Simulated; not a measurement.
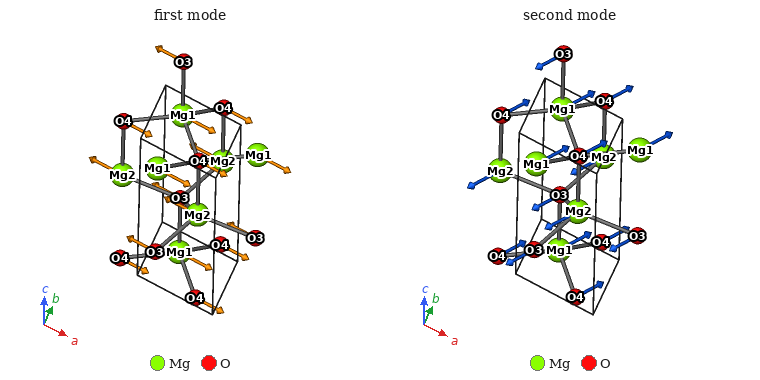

The system is MgO (P6_3mc, No. 186; 4 atoms in the cell); the picture shows the reference structure; its two panels give the patterns of the first and the second mode as arrows. The energy is mapped over two normal modes frozen in (zone-centre modes of the 4-atom cell of this scan). The first coordinate is: amplitude of mode 4 (186 cm⁻¹), largest displacement; the second: amplitude of mode 5 (186 cm⁻¹), largest displacement. Nothing is relaxed (the cell and all other modes fixed). The scan uses a 7 × 7 grid; 28 points were computed and 21 follow by symmetry. Points are written as (first, second). All energies are given in meV per cell relative to the lowest grid point. Method: DFT PBE, scalar-relativistic, plane waves, PAW. Settings: cutoff 520 eV, k-mesh 9×9×6 in the order of the run's cell vectors, gaussian smearing 0.05 eV, no spin polarisation.

Its coordinates:

```
CELL_PARAMETERS angstrom
3.31529 0.00000 0.00000
-1.65764 2.87112 0.00000
0.00000 0.00000 5.12155
ATOMIC_POSITIONS crystal
Mg 0.33333 0.66667 0.00632
Mg 0.66667 0.33333 0.50632
O 0.33333 0.66667 0.39828
O 0.66667 0.33333 0.89828
```

The input of one point:

```yaml
crystal:
  lattice:
    - [3.3152854008, 0.0, 0.0]
    - [-1.6576427004, 2.8711213778, 0.0]
    - [0.0, 0.0, 5.1215474231]
  atoms:
    - { symbol: Mg, position: [0.3333333333, 0.6666666667, 0.0063188067] }
    - { symbol: Mg, position: [0.6666666667, 0.3333333333, 0.5063188067] }
    - { symbol: O, position: [0.3333333333, 0.6666666667, 0.3982811933] }
    - { symbol: O, position: [0.6666666667, 0.3333333333, 0.8982811933] }
basis:
  ecutwfc: 520.0
kpoints:
  mp_grid: { grid: [9, 9, 6] }
hamiltonian:
  xc: pbe
  pseudopotentials: { kind: paw, paw: { folder: soft_1 } }
scf:
  occupations: { method: gaussian, width: 0.05 }
output:
  forces: true
  stress: true
  eigenvalues: true
```

Range: amplitude of mode 4 (186 cm⁻¹), largest displacement from −0.112 to 0.112 Å; amplitude of mode 5 (186 cm⁻¹), largest displacement from −0.112 to 0.112 Å.

Question: Predict the map.

Answer: The lowest grid point is at (0.000 Å, 0.000 Å). No other kind of well shows on this grid. The highest grid point, (−0.112 Å, −0.112 Å), lies 123 meV above the lowest. The gap on the k-mesh is 3.4 eV at the lowest point and runs from 3.2 to 3.4 eV over the map.

```csv
"second ↓, first →",−0.112,−0.075,−0.037,0.000,0.037,0.075,0.112
0.112,118,87,68,62,68,87,118
0.075,85,53,34,27,34,53,85
0.037,66,33,13,7,13,33,66
0.000,60,27,7,0,7,27,60
−0.037,68,34,13,7,13,34,68
−0.075,89,54,33,26,33,54,89
−0.112,123,88,66,59,66,88,123
```

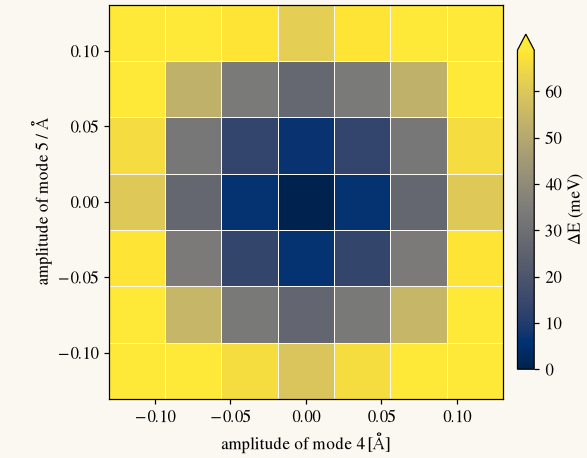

In the figure: one coloured cell a grid point, one colour for all values above the top of the scale.

Each point was launched as `dft run input.yaml --threads 1 --pin off --max-ram 2048MiB --backend cpu --events-out ev --progress --plain --runs-dir out`. The whole map (28 points run) took 15 min on 1 thread of Arm Neoverse N1, with other jobs on the host.
